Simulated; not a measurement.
## A series of single points on Cu$_{2}$Se

System: Cu$_{2}$Se (F-43m, 3 atoms in the cell).
Method: Kohn-Sham DFT of a periodic cell, PBE, built-in PAW, no spin polarisation.

The 7 runs differ only in the geometry, by an even scaling of the cell at fixed fractional positions. The structure derives from an entry of the Crystallography Open Database.

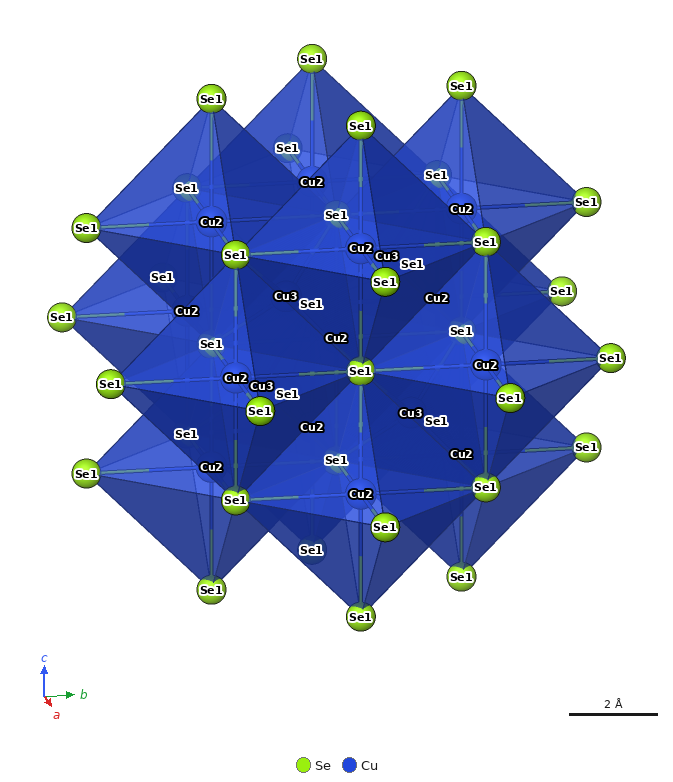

Figure 1. The structure of run 4 (polyhedral view of the cell 4 times as large as that of the calculation, set on its symmetry axes, seen slightly off an axis; polyhedra are completed across the faces of the cell; atoms are numbered from 1 in the order of the input).

### Input of run 4
```yaml
crystal:
  lattice:
    - [0.0, 2.92, 2.92]
    - [2.92, 0.0, 2.92]
    - [2.92, 2.92, 0.0]
  atoms:
    - { symbol: Se, position: [0.0, 0.0, 0.0] }
    - { symbol: Cu, position: [0.5, 0.5, 0.5] }
    - { symbol: Cu, position: [0.75, 0.75, 0.75] }
hamiltonian:
  xc: pbe
  pseudopotentials: { kind: paw }
kpoints:
  mp_grid: { grid: [8, 8, 8] }
scf:
  occupations: { method: fermi_dirac, width: 0.05 }
output:
  forces: true
  stress: true
  eigenvalues: true
```

Command:
```bash
dft run input.yaml --threads 2 --pin off --max-ram 5120MiB --backend cpu --events-out ev --progress --plain --runs-dir out
```

Lattice vectors (Å) and fractional positions of run 4:
```
   0.000000    2.920000    2.920000
   2.920000    0.000000    2.920000
   2.920000    2.920000    0.000000
Se  0.000000  0.000000  0.000000
Cu  0.500000  0.500000  0.500000
Cu  0.750000  0.750000  0.750000
```

Run 5 differs from it as follows:
```diff
-    - [0.0, 2.92, 2.92]
-    - [2.92, 0.0, 2.92]
-    - [2.92, 2.92, 0.0]
+    - [0.0, 2.9393383119, 2.9393383119]
+    - [2.9393383119, 0.0, 2.9393383119]
+    - [2.9393383119, 2.9393383119, 0.0]
```

### Results, with one run withheld

```tsv
run	volume per atom (Å³)	free energy per atom, from the lowest run given (meV)	pressure (GPa)
1	15.602	8.70	4.22
2	15.934	2.23	2.06
3	16.266	0.00	0.14
4	16.598	1.52	−1.57
5	16.930	?	?
6	17.262	14.17	−4.42
7	17.594	24.59	−5.61
```

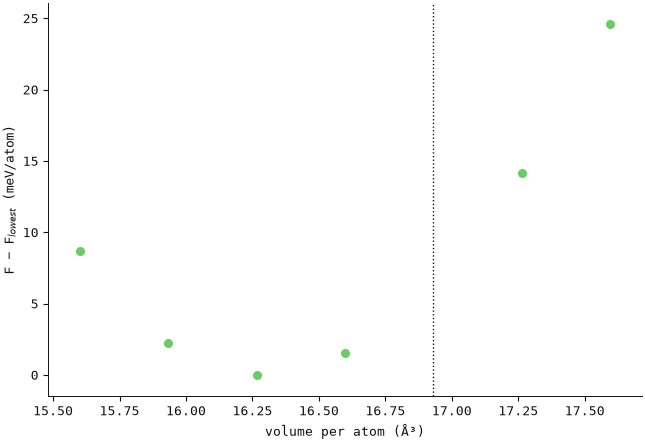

Figure 2. Free energy per atom of the runs given; the dotted line marks run 5.

What should run 5 give?

A cubic polynomial in V^(−2/3) (the Birch–Murnaghan form), fitted to the 6 runs given, misses them by under 0.01 meV per atom. With x = V^(−2/3) − 0.15418 Å⁻², it reads F = 0.83352 − 1180.7 x + 4.1053e+05 x² + 1.1999e+06 x³ (meV per atom). At run 5 it gives 6.37 meV per atom, and the run itself gives 6.37. The slope of the fit gives a pressure −dF/dV of −3.08 GPa there, and the run prints −3.08 GPa. The fit has its minimum at 16.291 Å³ per atom, where V d²F/dV² gives 88 GPa: the bulk modulus at this level, since symmetry fixes the shape and the positions.

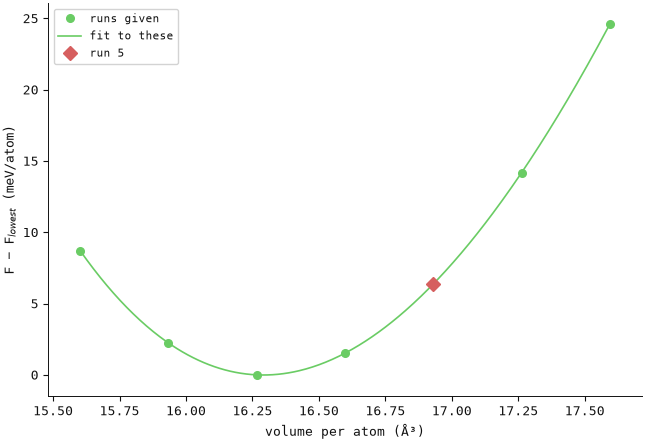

Figure 3. The fit and the withheld run.

### Output, shortened to warnings, some set-up lines, iterations and results (run 5)
```
Basis set: ecut = 420 eV, 965 PW (Γ), exchange–correlation on 60×60×60 points (8 copies of the dense FFT grid, shifted against one another)
Symmetry: 24 space group operations
k-points: 29 of 512 (time reversal used)
Initial density: superposition of atomic densities (neutral atoms: chi_scale 0, normalization atom), corrected by the library's trained network
[...]
SCF iter   1: F=—  HF=-18719.281538 eV  |F-HF|=—  |Δ(HF+E_count)|=         —  Δρ=6.40e-3  dr2=1.97e-2  ethr=1.77e-3  ⟨swp⟩=5.4  Hψ=3372  notcnv=0  defer=4
SCF iter   2: F=—  HF=-18719.289585 eV  |F-HF|=—  |Δ(HF+E_count)|=   8.05e-3  Δρ=1.35e-2  dr2=6.28e-2  ethr=3.66e-5  ⟨swp⟩=2.0  Hψ=2043  notcnv=0  defer=38
SCF iter   3: F=—  HF=-18719.278063 eV  |F-HF|=—  |Δ(HF+E_count)|=   1.15e-2  Δρ=2.10e-3  dr2=1.72e-3  ethr=3.66e-5  ⟨swp⟩=2.0  Hψ=1693  notcnv=0  defer=38
SCF iter   4: F=—  HF=-18719.277871 eV  |F-HF|=—  |Δ(HF+E_count)|=   1.93e-4  Δρ=1.15e-3  dr2=4.58e-4  ethr=3.19e-6  ⟨swp⟩=2.0  Hψ=1455  notcnv=0  defer=9
SCF iter   5: F=—  HF=-18719.277799 eV  |F-HF|=—  |Δ(HF+E_count)|=   7.15e-5  Δρ=2.52e-4  dr2=1.90e-5  ethr=8.49e-7  ⟨swp⟩=2.0  Hψ=1121  notcnv=0  defer=9
SCF iter   6: F=—  HF=-18719.277815 eV  |F-HF|=—  |Δ(HF+E_count)|=   1.56e-5  Δρ=9.10e-5  dr2=2.07e-6  ethr=3.52e-8  ⟨swp⟩=2.0  Hψ=1236  notcnv=0  defer=9
SCF iter   7: F=-18719.277816 eV  HF=-18719.277816 eV  |F-HF|=1.63e-8  |Δ(HF+E_count)|=   1.16e-6  Δρ=1.82e-5  dr2=7.43e-8  ethr=1.85e-10  ⟨swp⟩=4.9  Hψ=4121  notcnv=0
SCF 1 converged in 7 iterations: F = -18719.277816 eV  dr2 = 7.43e-8
SCF converged after 7 iterations
Free energy (F): -18719.277816 eV
Harris-Foulkes:  -18719.277816 eV  (|F-HF|=1.63e-8)
Internal energy: -18719.274070 eV  (E = F + TS)
E sigma→0 (E₀):  -18719.275943 eV
Entropy (-TS):   -0.003746 eV (-1.249 meV/atom)
Fermi energy:    11.866406 eV
--- Per-component energies (eV) ---
  E_band       = -1222.415436
  E_kinetic    = 717.239498
  E_local      = -11891.411745  (includes V_loc(G=0)·N_el)
  E_nonlocal   = 203.902860
  E_hartree    = 5394.763322
  E_xc         = -279.796702
  E_vxc        = -324.661191  (∫ρ·V_xc dr)
  E_paw        = -5254.534707  (= ΣΔE_a)
  E_vpaw       = -717.044506  (= ΣTr[D̂ρ^β])
  E_aug_tail   = -0.000012  (compensation charges beyond the density's cutoff)
  E_ewald      = -7609.436583
  E_smearing   = -0.003746  (= −TS)
  E_closure    = 0.000000  (closes the sum)
  Σ components = -18719.277816   (vs F -18719.277816, Δ=0.00e0)
--- Forces (eV/Å), atoms counted from 1 ---
  atom   1  Se    -0.00000000    -0.00000000    -0.00000000
  atom   2  Cu     0.00000000    -0.00000000     0.00000000
  atom   3  Cu     0.00000000     0.00000000    -0.00000000
  max |Σ_I F_I| component: 1.09e-16 eV/Å
--- Stress (GPa, compression-positive) ---
       -3.080904      -0.000000      -0.000000
       -0.000000      -3.080904       0.000000
       -0.000000       0.000000      -3.080904
  P = ⅓ Tr σ = -3.0809 GPa (-30.809 kbar)
```
